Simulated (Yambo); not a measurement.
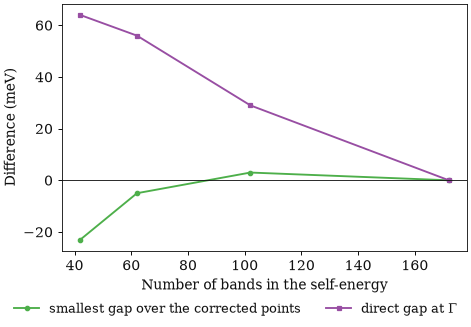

G0W0 gaps of CdI2-type ZrSe₂, space group P-3m1 (No. 164), 3 atoms in the cell (a = 3.798 Å, c = 6.192 Å (hexagonal axes)) as the number of bands in the self-energy is raised, all else fixed. The plot shows differences from the last run. Method: PBEsol, PseudoDojo 0.4.1 SR PBEsol standard, no spin polarisation, no spin-orbit coupling, 3×3×4 k mesh, 1170 eV cutoff, fixed occupations (Yambo 5.3.0); in the last run, G0W0 with frequency dependence of W plasmon pole, bands in the response 172, bands in the self-energy 172, cutoff of the response matrix 15 Ry and cutoff of exchange and Vxc 86 Ry.

### How well are these gaps converged with the number of bands in the self-energy?

The smallest gap over the corrected points starts −23 meV from the last run and stays within 10 meV of it from 62 on. The direct gap at Γ starts +64 meV from the last run and still moves by 29 meV in the last step, from 102 to 172. This holds at the response cutoff of these runs; a larger one needs more bands.

| number of bands in the self-energy | smallest gap over the corrected points (eV) | direct gap at Γ (eV) |
| --- | --- | --- |
| 42 | 1.899 | 2.670 |
| 62 | 1.917 | 2.662 |
| 102 | 1.925 | 2.635 |
| 172 | 1.922 | 2.606 |

The k mesh is coarse (spacing up to 0.64 Å⁻¹), so the values aren't converged. The potentials hold a filled d shell without the s and p states of that shell, which can shift GW gaps by tenths of an eV, either way. Spin-orbit coupling is left out, which matters for Se. The settings that aren't varied aren't converged either.

Timing: 4 timed runs behind this (inputs of 3 atoms) took 61 s to 23 min of wall time each, on one thread of Arm Neoverse V2. The hosts were shared, so the times are rough. The ground-state runs before Yambo's aren't counted.
